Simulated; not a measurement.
Structure data:

```yaml
crystal:
  lattice:
    - [1.23327, -6.40824, 0.00000]
    - [4.93307, 4.27216, 0.00000]
    - [0.00000, 0.00000, 8.46545]
  atoms:
    - { symbol: C, position: [0.08473, 0.42160, 0.33642] }
    - { symbol: C, position: [0.65617, 0.27870, 0.33640] }
    - { symbol: C, position: [0.22763, 0.13585, 0.33659] }
    - { symbol: C, position: [0.94185, 0.70725, 0.33642] }
    - { symbol: C, position: [0.51329, 0.56440, 0.33635] }
    - { symbol: C, position: [0.79896, 0.99297, 0.33658] }
    - { symbol: C, position: [0.37045, 0.85011, 0.33631] }
    - { symbol: C, position: [0.09469, 0.47521, 0.82485] }
    - { symbol: C, position: [0.66634, 0.33314, 0.81766] }
    - { symbol: C, position: [0.24357, 0.19506, 0.83009] }
    - { symbol: C, position: [0.95108, 0.75596, 0.83015] }
    - { symbol: C, position: [0.52429, 0.61943, 0.82486] }
    - { symbol: C, position: [0.80445, 0.04844, 0.83024] }
    - { symbol: C, position: [0.38007, 0.90474, 0.82487] }
    - { symbol: C, position: [0.89425, 0.46916, 0.33637] }
    - { symbol: C, position: [0.46572, 0.32635, 0.33640] }
    - { symbol: C, position: [0.03710, 0.18350, 0.33663] }
    - { symbol: C, position: [0.75136, 0.75486, 0.33646] }
    - { symbol: C, position: [0.32283, 0.61203, 0.33629] }
    - { symbol: C, position: [0.60850, 0.04060, 0.33641] }
    - { symbol: C, position: [0.17996, 0.89772, 0.33642] }
    - { symbol: C, position: [0.14080, 0.71141, 0.82545] }
    - { symbol: C, position: [0.71481, 0.57113, 0.82263] }
    - { symbol: C, position: [0.28811, 0.42932, 0.82538] }
    - { symbol: C, position: [0.99973, 0.99982, 0.86668] }
    - { symbol: C, position: [0.57020, 0.85871, 0.82546] }
    - { symbol: C, position: [0.85590, 0.28470, 0.82272] }
    - { symbol: C, position: [0.42835, 0.14355, 0.82267] }
    - { symbol: H, position: [0.00000, 0.00000, 0.00000] }
```

Describe what this structure looks like.

Answer. The stoichiometry is HC28. The space group is P1: only translations remain. One cell contains 1 H, 28 C, 29 atoms in all. H is linked to one C at 1.13 Å. The contacts within bonding distance build C and HC14 layers parallel to (001).

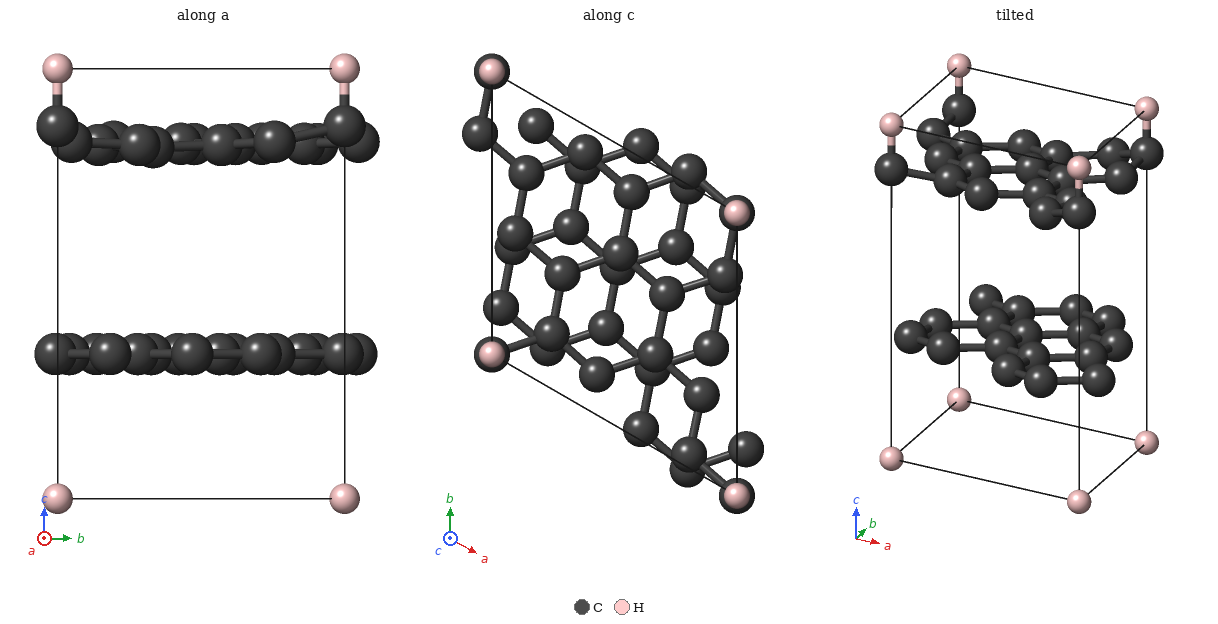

Shown here is a ball-and-stick view of the crystal, taken along the a axis, along the c axis and slightly off an axis. The frame is the simulation cell; atoms at its boundary are shown with their periodic copies.

The starting point was a structure listed in the Materials Project, repeated into a supercell with a point defect put in. Later steps of the study changed the cell or its atoms. The atoms were relaxed in a fixed cell with DFT PBE, scalar-relativistic, plane waves, PAW.

Run time: the PBE relaxation behind this (29 atoms in its input) needed 14 min (wall time) on 4 threads of AMD EPYC (Zen 3), with a peak memory of 1.2 GiB. Command: `dft run input.yaml --threads 4 --pin off --max-ram 10240MiB --backend cpu --events-out ev --progress --plain --runs-dir out`. The host was shared with other jobs. The program was a development build.
